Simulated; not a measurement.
## MgGa$_{15}$O$_{24}$: geometry relaxation (part 1 of 4)

The run: geometry relaxation of MgGa$_{15}$O$_{24}$ (defect cell, 40 atoms in the cell). Method and program: DFT PBE, scalar-relativistic, plane waves, PAW, spin-polarised.

The structure derives from an entry of the Crystallography Open Database. Figures and captions count atoms from 1; the log counts them from 0 in places.

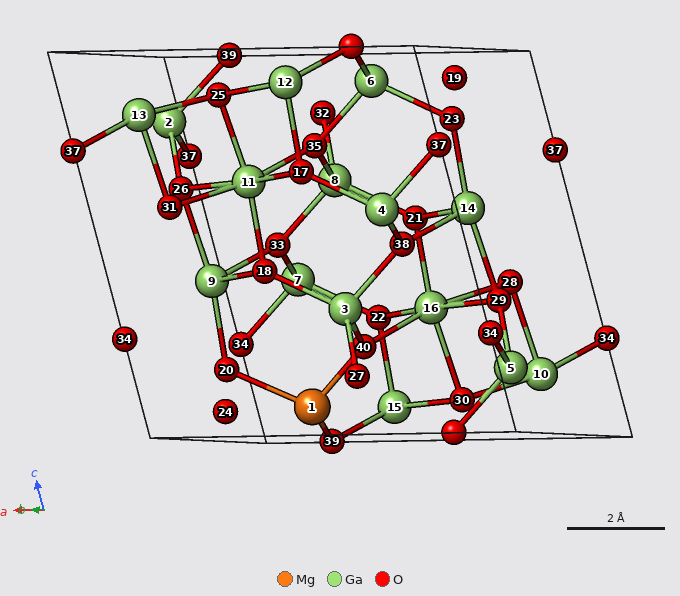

*The starting structure (ball-and-stick view of the cell of the calculation, seen at an oblique angle; atoms are numbered from 1 in the order of the input). An atom can appear more than once, as a periodic image.*

Summary

- outcome: converged
- electrons treated: 349
- free energy: −72300.7581 eV
- Fermi energy: 7.404 eV
- gap on the k-point mesh: 0.02 eV
- net moment of the cell: 1.00 μB
- integrated absolute moment: 1.11 μB
- final volume: 438.60 Å³
- largest force (length of the vector) at the end: 0.007 eV/Å
- hardware: 8 threads of AMD EPYC (Zen 3), 189 GiB of memory available, shared host
- wall time: 7.8 min (CPU time 56 min)
- peak memory: 3.7 GiB

Input file
```yaml
crystal:
  lattice:
    - [4.8247076605, -1.5417565243, 5.7191861568]
    - [6.2274305688, 4.6252695729, 0.0114918265]
    - [-1.4027229082, 6.1670260973, 5.7076943303]
  atoms:
    - { symbol: Mg, position: [0.7030123513, 0.4671057316, 0.0834432859], spin: 0.2 }
    - { symbol: Ga, position: [0.9647967349, 0.2150301331, 0.8299265839] }
    - { symbol: Ga, position: [0.4647967349, 0.7150301331, 0.3299265839] }
    - { symbol: Ga, position: [0.2147967349, 0.9650301331, 0.5799265839] }
    - { symbol: Ga, position: [0.0352032651, 0.7849698669, 0.1700734161] }
    - { symbol: Ga, position: [0.2852032651, 0.5349698669, 0.9200734161] }
    - { symbol: Ga, position: [0.7852032651, 0.0349698669, 0.4200734161] }
    - { symbol: Ga, position: [0.5352032651, 0.2849698669, 0.6700734161] }
    - { symbol: Ga, position: [0.9009744931, 0.4160269661, 0.4132233987] }
    - { symbol: Ga, position: [0.1509744931, 0.1660269661, 0.1632233987] }
    - { symbol: Ga, position: [0.6509744931, 0.6660269661, 0.6632233987] }
    - { symbol: Ga, position: [0.4009744931, 0.9160269661, 0.9132233987] }
    - { symbol: Ga, position: [0.8490255069, 0.8339730339, 0.8367766013] }
    - { symbol: Ga, position: [0.0990255069, 0.5839730339, 0.5867766013] }
    - { symbol: Ga, position: [0.5990255069, 0.0839730339, 0.0867766013] }
    - { symbol: Ga, position: [0.3490255069, 0.3339730339, 0.3367766013] }
    - { symbol: O, position: [0.4272193128, 0.8997574408, 0.6819867476] }
    - { symbol: O, position: [0.6772193128, 0.6497574408, 0.4319867476] }
    - { symbol: O, position: [0.1772193128, 0.1497574408, 0.9319867476] }
    - { symbol: O, position: [0.9285183877, 0.4041886548, 0.1845302106], spin: 0.2 }
    - { symbol: O, position: [0.3227806872, 0.3502425592, 0.5680132524] }
    - { symbol: O, position: [0.5727806872, 0.1002425592, 0.3180132524] }
    - { symbol: O, position: [0.0727806872, 0.6002425592, 0.8180132524] }
    - { symbol: O, position: [0.8227806872, 0.8502425592, 0.0680132524] }
    - { symbol: O, position: [0.6644312304, 0.6841116776, 0.8877100431], spin: 0.2 }
    - { symbol: O, position: [0.9124557019, 0.4349469245, 0.6519037321] }
    - { symbol: O, position: [0.4124557019, 0.9349469245, 0.1519037321] }
    - { symbol: O, position: [0.1624557019, 0.1849469245, 0.4019037321] }
    - { symbol: O, position: [0.0875442981, 0.5650530755, 0.3480962679] }
    - { symbol: O, position: [0.3375442981, 0.3150530755, 0.0980962679] }
    - { symbol: O, position: [0.8375442981, 0.8150530755, 0.5980962679] }
    - { symbol: O, position: [0.5875442981, 0.0650530755, 0.8480962679] }
    - { symbol: O, position: [0.7503553589, 0.2416837803, 0.5063260045] }
    - { symbol: O, position: [0.0003553589, 0.9916837803, 0.2563260045] }
    - { symbol: O, position: [0.5003553589, 0.4916837803, 0.7563260045] }
    - { symbol: O, position: [0.2503553589, 0.7416837803, 0.0063260045] }
    - { symbol: O, position: [0.9996446411, 0.0083162197, 0.7436739955] }
    - { symbol: O, position: [0.2496446411, 0.7583162197, 0.4936739955] }
    - { symbol: O, position: [0.7353404596, 0.2712595092, 0.9972407388], spin: 0.2 }
    - { symbol: O, position: [0.5058163616, 0.5107704087, 0.23565785], spin: 0.2 }
  host:
    lattice:
      - [6.2274305688, -1.5417565243, 0.0114918265]
      - [6.2274305688, 1.5417565243, 0.0114918265]
      - [-1.4027229082, 0.0, 5.7076943303]
    atoms:
      - { symbol: Ga, position: [0.089913434, 0.089913434, 0.7947233188] }
      - { symbol: Ga, position: [0.910086566, 0.910086566, 0.2052766812] }
      - { symbol: Ga, position: [0.6585007296, 0.6585007296, 0.3141978918] }
      - { symbol: Ga, position: [0.3414992704, 0.3414992704, 0.6858021082] }
      - { symbol: O, position: [0.1634883768, 0.1634883768, 0.1092060604] }
      - { symbol: O, position: [0.8365116232, 0.8365116232, 0.8907939396] }
      - { symbol: O, position: [0.1737013132, 0.1737013132, 0.564359434] }
      - { symbol: O, position: [0.8262986868, 0.8262986868, 0.435640566] }
      - { symbol: O, position: [0.4960195696, 0.4960195696, 0.2566813634] }
      - { symbol: O, position: [0.5039804304, 0.5039804304, 0.7433186366] }
basis:
  ecutwfc: 420
  xc_grid: 2
kpoints:
  mp_grid: { grid: [2, 2, 2], shift: [0.5, 0.5, 0.5] }
hamiltonian:
  xc: pbe
scf:
  occupations: { method: gaussian, width: 0.01 }
output:
  forces: true
  stress: false
  eigenvalues: true
  populations: true
  charged_corrections: { defect_position: [0.71479673, 0.46503013, 0.07992658] }
  write_density: true
  write_potential: true
  elf: true
  volumetric_format: npy
magnetization:
  spin_polarized: true
relax:
  adjacent_minimum: "off"
  f_tol: 0.025
  max_steps: 60
```

Run as:
```bash
dft run input.yaml --threads 8 --pin off --max-ram 22528MiB --backend cpu --events-out ev --progress --plain --runs-dir out
```

What the program printed
```
Engine: dft, x86_64-unknown-linux-gnu
Pseudopotentials: kind: paw
Pseudopotential: Mg, paw, valence charge 10, recommended cutoff 420 eV (normal), Mg.paw
Pseudopotential: Ga, paw, valence charge 13, recommended cutoff 420 eV (normal), Ga.paw
Pseudopotential: O, paw, valence charge 6, recommended cutoff 420 eV (normal), O.paw
Functional definition: PBE
  parameter kappa = 0.804
  parameter beta = 0.06672455060314922
  exchange = pbe_x(kappa = kappa, mu = beta*pi^2/3)
  correlation = pbe_c(beta = beta)
Crystal: 40 atoms, lattice volume = 438.604 Å³
Basis set: ecut = 420 eV, 8575 PW (Γ), exchange–correlation on 108×108×120 points (8 copies of the dense FFT grid, shifted against one another)
Bands: 215, of which v1, the nominal top of the filled ones, is band 175 counted from 1 (174 counted from 0)
Symmetry: 1 space group operations
Space group: P1 (ITA 1), of the structure as read, at distance tolerance 7.6e-5 Å
Magnetic group: BNS 1.1 (UNI 1), of the structure as read, at distance tolerance 7.6e-5 Å
k-points: 4 of 8 (time reversal used)
Non-local potential: Mg, projectors of the file, l = 0: 3, l = 1: 2, l = 2: 1
Non-local potential: Ga, projectors of the file, l = 0: 2, l = 1: 2, l = 2: 3, l = 3: 1
Non-local potential: O, projectors of the file, l = 0: 2, l = 1: 2, l = 2: 1
PAW form: soft (Blöchl's): semilocal exchange-correlation on the pseudo side does not see the compensation charge
PAW one-centre angular grid: Mg, 110 points (default); XC on 64 Gauss nodes
PAW one-centre angular grid: Ga, 590 points (default); XC on 64 Gauss nodes
PAW one-centre angular grid: O, 110 points (default); XC on 64 Gauss nodes
Initial density: superposition of atomic densities (chi_scale 0.1, normalization cell, long waves kept (reshape's long-wave potential 0.04 eV rms))
Starting moments: Σ|m| = 1 μB on 5 of 40 sites
Initial wavefunctions: pseudopotential atomic-orbital guess
Functional: x = pbe(κ = 0.804, μ = 0.2195149727645171), c = pbe(β = 0.06672455060314922)
SCF iter   1: F=—  HF=-72309.128887 eV  |F-HF|=—  |Δ(HF+E_count)|=         —  Δρ=5.52e-2 (↑5.22e-2 ↓5.52e-2)  dr2=2.69e1  dr2_m=1.72e-1  M=0.113 μB ∫|m|=0.306 μB  β_m=0.30  ethr=3.10e-3  ⟨swp⟩=6.1  Hψ=7090  notcnv=0  defer=2
preconditioner: auto → Resta (q_TF=auto, 2.626 Å⁻¹)  ε∞=4.2  [insulator: Δε(μ)=0.011 eV  Ē_g=18.387 eV  σ=0.010 eV  W_gap=0.55  n_scr=130 (ndim 8)  ℏωp=32.7 eV  f_vac=0.000  D(μ)=21.29/eV (n_scr^D=192)  ε∞_Penn≈4.2]
spin=Collinear: Resta preconditioning applied to the charge; magnetization (m = ρ↑ − ρ↓) channel mixes plain (no charge-response kernel on spin).
SCF iter   2: F=—  HF=-72303.571305 eV  |F-HF|=—  |Δ(HF+E_count)|=    5.56e0  Δρ=3.64e-2 (↑3.49e-2 ↓3.64e-2)  dr2=1.12e1  dr2_m=2.04e-1  M=1.000 μB ∫|m|=1.057 μB  β_m=0.30  ethr=3.10e-3  ⟨swp⟩=3.0  Hψ=3420  notcnv=0  defer=276
SCF iter   3: F=—  HF=-72300.643523 eV  |F-HF|=—  |Δ(HF+E_count)|=    2.93e0  Δρ=2.38e-2 (↑1.38e-2 ↓2.38e-2)  dr2=4.44e0  dr2_m=3.07e-1  M=1.000 μB ∫|m|=1.084 μB  β_m=0.30  ethr=3.10e-3  ⟨swp⟩=2.5  Hψ=2880  notcnv=0  defer=276
SCF iter   4: F=—  HF=-72300.080070 eV  |F-HF|=—  |Δ(HF+E_count)|=   5.63e-1  Δρ=1.75e-2 (↑8.49e-3 ↓1.75e-2)  dr2=2.23e0  dr2_m=2.26e-1  M=1.000 μB ∫|m|=1.081 μB  β_m=0.30  ethr=1.27e-3  ⟨swp⟩=2.0  Hψ=2032  notcnv=0  defer=276
SCF iter   5: F=—  HF=-72299.916059 eV  |F-HF|=—  |Δ(HF+E_count)|=   1.64e-1  Δρ=1.14e-2 (↑6.10e-3 ↓1.14e-2)  dr2=1.05e0  dr2_m=7.92e-2  M=1.000 μB ∫|m|=1.082 μB  β_m=0.30  ethr=6.38e-4  ⟨swp⟩=2.0  Hψ=2680  notcnv=0  defer=276
SCF iter   6: F=—  HF=-72299.909727 eV  |F-HF|=—  |Δ(HF+E_count)|=   6.33e-3  Δρ=1.63e-2 (↑3.55e-3 ↓1.63e-2)  dr2=1.53e0  dr2_m=2.70e-1  M=1.000 μB ∫|m|=1.110 μB  β_m=0.30  ethr=3.02e-4  ⟨swp⟩=2.4  Hψ=1700  notcnv=0  defer=276
SCF iter   7: F=—  HF=-72299.953791 eV  |F-HF|=—  |Δ(HF+E_count)|=   4.41e-2  Δρ=1.29e-2 (↑3.10e-3 ↓1.29e-2)  dr2=1.15e0  dr2_m=1.39e-1  M=1.000 μB ∫|m|=1.097 μB  β_m=0.30  ethr=3.02e-4  ⟨swp⟩=2.5  Hψ=2487  notcnv=0  defer=276
SCF iter   8: F=—  HF=-72299.919502 eV  |F-HF|=—  |Δ(HF+E_count)|=   3.43e-2  Δρ=4.42e-3 (↑2.34e-3 ↓4.42e-3)  dr2=1.82e-1  dr2_m=1.15e-2  M=1.000 μB ∫|m|=1.089 μB  β_m=0.30  ethr=3.02e-4  ⟨swp⟩=2.0  Hψ=2209  notcnv=0  defer=276
SCF iter   9: F=—  HF=-72299.945581 eV  |F-HF|=—  |Δ(HF+E_count)|=   2.61e-2  Δρ=1.02e-2 (↑1.14e-3 ↓1.02e-2)  dr2=5.48e-1  dr2_m=1.12e-1  M=1.000 μB ∫|m|=1.108 μB  β_m=0.30  ethr=5.21e-5  ⟨swp⟩=2.8  Hψ=2763  notcnv=0  defer=276
SCF iter  10: F=—  HF=-72299.932317 eV  |F-HF|=—  |Δ(HF+E_count)|=   1.33e-2  Δρ=8.95e-4 (↑7.55e-4 ↓8.95e-4)  dr2=4.30e-3  dr2_m=1.77e-3  M=1.000 μB ∫|m|=1.097 μB  β_m=0.30  ethr=5.21e-5  ⟨swp⟩=2.6  Hψ=2205  notcnv=0  defer=276
SCF iter  11: F=—  HF=-72299.934469 eV  |F-HF|=—  |Δ(HF+E_count)|=   2.15e-3  Δρ=2.19e-3 (↑5.98e-4 ↓2.19e-3)  dr2=3.20e-2  dr2_m=4.43e-3  M=1.000 μB ∫|m|=1.100 μB  β_m=0.30  ethr=1.23e-6  ⟨swp⟩=2.0  Hψ=3025  notcnv=0  defer=276
SCF iter  12: F=—  HF=-72299.933629 eV  |F-HF|=—  |Δ(HF+E_count)|=   8.40e-4  Δρ=5.56e-4 (↑4.92e-4 ↓5.56e-4)  dr2=2.47e-3  dr2_m=5.72e-4  M=1.000 μB ∫|m|=1.102 μB  β_m=0.30  ethr=1.23e-6  ⟨swp⟩=2.0  Hψ=2530  notcnv=0  defer=276
SCF iter  13: F=—  HF=-72299.934826 eV  |F-HF|=—  |Δ(HF+E_count)|=   1.20e-3  Δρ=2.19e-3 (↑3.23e-4 ↓2.19e-3)  dr2=2.47e-2  dr2_m=5.57e-3  M=1.000 μB ∫|m|=1.105 μB  β_m=0.30  ethr=7.09e-7  ⟨swp⟩=2.0  Hψ=2657  notcnv=0  defer=276
SCF iter  14: F=—  HF=-72299.934503 eV  |F-HF|=—  |Δ(HF+E_count)|=   3.22e-4  Δρ=5.46e-4 (↑2.26e-4 ↓5.46e-4)  dr2=1.43e-3  dr2_m=4.71e-4  M=1.000 μB ∫|m|=1.106 μB  β_m=0.30  ethr=7.09e-7  ⟨swp⟩=2.0  Hψ=2709  notcnv=0  defer=276
SCF iter  15: F=—  HF=-72299.934606 eV  |F-HF|=—  |Δ(HF+E_count)|=   1.03e-4  Δρ=6.48e-4 (↑1.85e-4 ↓6.48e-4)  dr2=2.40e-3  dr2_m=4.73e-4  M=1.000 μB ∫|m|=1.107 μB  β_m=0.30  ethr=4.10e-7  ⟨swp⟩=1.5  Hψ=2041  notcnv=0  defer=276
SCF iter  16: F=—  HF=-72299.934574 eV  |F-HF|=—  |Δ(HF+E_count)|=   3.22e-5  Δρ=2.65e-4 (↑1.36e-4 ↓2.65e-4)  dr2=2.21e-4  dr2_m=1.42e-4  M=1.000 μB ∫|m|=1.108 μB  β_m=0.30  ethr=4.10e-7  ⟨swp⟩=1.5  Hψ=1511  notcnv=0  defer=276
Mixer restart at iter 16: flushing history
spin-set hold released at iteration 16 (site moments' squared step at or under half its running peak, from the soft ceiling on): the magnetisation degrees of freedom join the quasi-Newton model from the next iteration; the mixer history was flushed
SCF iter  17: F=—  HF=-72299.934631 eV  |F-HF|=—  |Δ(HF+E_count)|=   5.68e-5  Δρ=4.28e-4 (↑1.19e-4 ↓4.28e-4)  dr2=1.21e-3  dr2_m=1.78e-4  M=1.000 μB ∫|m|=1.109 μB  β_m=0.22  ethr=6.34e-8  ⟨swp⟩=2.0  Hψ=2648  notcnv=0  defer=276  recentre
SCF iter  18: F=—  HF=-72299.934596 eV  |F-HF|=—  |Δ(HF+E_count)|=   3.48e-5  Δρ=2.05e-4 (↑1.02e-4 ↓2.05e-4)  dr2=1.34e-4  dr2_m=8.32e-5  M=1.000 μB ∫|m|=1.109 μB  β_m=0.14  ethr=6.34e-8  ⟨swp⟩=2.0  Hψ=2647  notcnv=0  defer=276
SCF iter  19: F=—  HF=-72299.934617 eV  |F-HF|=—  |Δ(HF+E_count)|=   2.14e-5  Δρ=6.26e-5 (↑5.27e-5 ↓6.26e-5)  dr2=3.38e-6  dr2_m=1.26e-5  M=1.000 μB ∫|m|=1.110 μB  β_m=0.32  ethr=4.48e-9  ⟨swp⟩=14.9  Hψ=15820  notcnv=0
SCF iter  20: F=—  HF=-72299.934625 eV  |F-HF|=—  |Δ(HF+E_count)|=   8.33e-6  Δρ=2.59e-5 (↑1.01e-5 ↓2.59e-5)  dr2=4.24e-6  dr2_m=8.38e-7  M=1.000 μB ∫|m|=1.112 μB  β_m=0.43  ethr=9.69e-10  ⟨swp⟩=10.0  Hψ=15320  notcnv=0
SCF iter  21: F=—  HF=-72299.934626 eV  |F-HF|=—  |Δ(HF+E_count)|=   1.48e-7  Δρ=3.08e-5 (↑6.62e-6 ↓3.08e-5)  dr2=6.23e-6  dr2_m=8.37e-7  M=1.000 μB ∫|m|=1.112 μB  β_m=0.32  ethr=9.69e-10  ⟨swp⟩=7.9  Hψ=10595  notcnv=0
SCF iter  22: F=-72299.934625 eV  HF=-72299.934625 eV  |F-HF|=1.15e-8  |Δ(HF+E_count)|=   2.95e-7  Δρ=4.32e-6 (↑1.98e-6 ↓4.32e-6)  dr2=6.14e-8  dr2_m=2.15e-8  M=1.000 μB ∫|m|=1.112 μB  ethr=9.69e-10  ⟨swp⟩=7.0  Hψ=9956  notcnv=0
SCF 1 converged in 22 iterations: F = -72299.934625 eV  dr2 = 6.14e-8
  greatest PAW one-centre occupation: 1.000 electrons in one spin orbital (limit 2), on the Mg atom at site 0 (counted from 0), in its partial waves of l = 1
relax step   1: F+E_penalty+E_count = -72299.93462535 eV  Δ(F+E_penalty+E_count) = +0.000e0 eV  max|allowed force component| = 3.886e0 eV/Å  Δτ_max = 0.0000 Å  (22 SCF iters, dr2 threshold 1.56e-5 eV, accepted)
Initial density: handed on by an earlier stage of this run
Starting moments: Σ|m| = 1 μB on 5 of 40 sites; this step starts from the density that it was given
Initial wavefunctions: those handed on with the density
iter 1 solved again at ethr=1.42e-4 eV; its pass at ethr=3.10e-3 eV (dr2=4.96e-1 eV) is discarded
```
